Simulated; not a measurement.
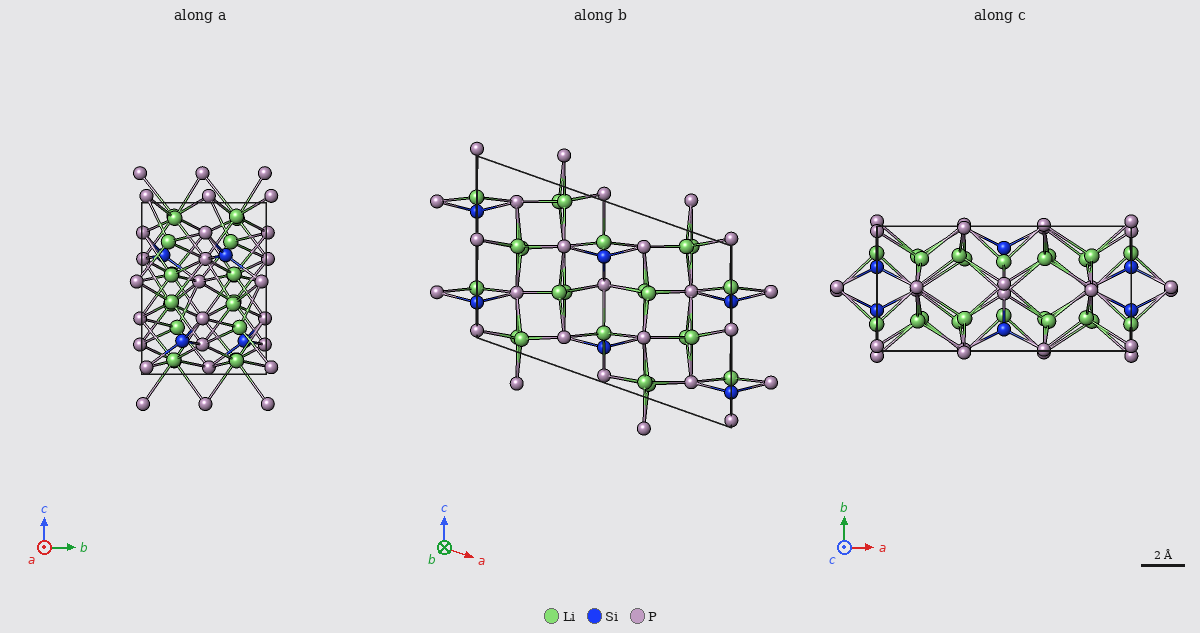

Ball-and-stick representation of a periodic structure, projected along the a axis, along the b axis and along the c axis. The conventional unit cell is outlined; an atom on or near a face, edge or corner is repeated at each equivalent position. Some neighbours outside the box are added.

The cell is given by a = 12.767 Å, b = 5.906 Å, c = 8.603 Å, α = 90.00°, β = 109.48°, γ = 90.00°.

The composition is Li$_{5}$SiP$_{3}$.

What kind of lattice is this?

Answer. Base-centred monoclinic.

Describe the environment of the Li atoms.

Answer. Each Li has four P in a distorted tetrahedral arrangement at about 2.5 to 2.7 Å.

What does the coordination shell of Si look like?

Answer. Each Si has three P in a trigonal planar arrangement at about 2.2 Å.

In how many dimensions do the bonds extend?

Answer. With all bonds counted the structure is a three-dimensional framework. Leaving out the bonds to Li, what remains is separate SiP3 groups.

It goes back to a structure listed in the Materials Project. Earlier steps of the study may have refined or changed the cell and positions. An electronic-structure calculation with the program was run on it.

Timing: the run behind this (18 atoms in its input) took 68 s of wall time on one thread of Intel Xeon 6975P-C (Granite Rapids). Launch command: `dft run input.yaml --threads 1 --pin off --max-ram 2560MiB --backend cpu --events-out ev --progress --plain --runs-dir out`. The host was shared with other jobs. The program was a development build.
